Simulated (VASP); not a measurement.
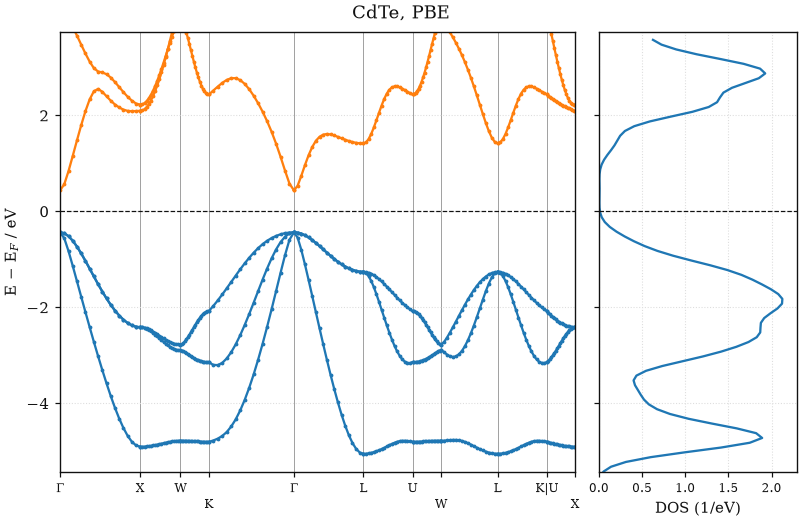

Band structure and density of states. Energies are counted from the Fermi level, put mid-gap where there is a gap. The DOS curve is built from the levels of the k mesh with Gaussians 0.55 eV wide, which also blur the band edges; ripples of that width can come from the mesh.

Q: Which Bravais lattice do the labels of the path belong to?

A: A face-centred cubic lattice: the path Γ–X–W–K–Γ–L–U–W–L–K|U–X runs through the special points of its Brillouin zone.

System: zincblende CdTe, space group F-43m, 2 atoms in the primitive cell.

```cif
data_structure
_symmetry_space_group_name_H-M 'F-43m'
_symmetry_Int_Tables_number 216
_cell_length_a 6.4100
_cell_length_b 6.4100
_cell_length_c 6.4100
_cell_angle_alpha 90.000
_cell_angle_beta 90.000
_cell_angle_gamma 90.000
_cell_volume 263.37
loop_
_atom_site_label
_atom_site_type_symbol
_atom_site_symmetry_multiplicity
_atom_site_Wyckoff_symbol
_atom_site_fract_x
_atom_site_fract_y
_atom_site_fract_z
_atom_site_occupancy
Cd1 Cd 4 a 0.00000 0.00000 0.00000 1
Te1 Te 4 d 0.25000 0.25000 0.75000 1
```

VASP 6.6.1; PBE, VASP PAW PBE potentials, release 64 (Cd, Te), no spin polarisation, no spin-orbit coupling, 8×8×8 k mesh, 520 eV cutoff.

Q: Is there a gap? Give its size, its kind and where the band edges lie.

A: A semiconductor. The gap along this path is 0.87 eV and direct: both edges lie at Γ.

Q: What are the direct gaps at U, X and L?

A: The direct gaps are 4.52 eV at U, 4.51 eV at X and 2.68 eV at L.

Spin-orbit coupling is left out, which matters for Te. LDA, GGA and most meta-GGA functionals understate gaps. The cell was derived from a database entry in an earlier step, so it needn't be the measured one.

The PBE band structure behind this (2 atoms in its input) took 5.3 min on one MPI rank of AMD EPYC 7R43 (Zen 3). The command was `mpirun -np 1 vasp_std > vasp.out`. The host was shared with other jobs, which can slow a run.
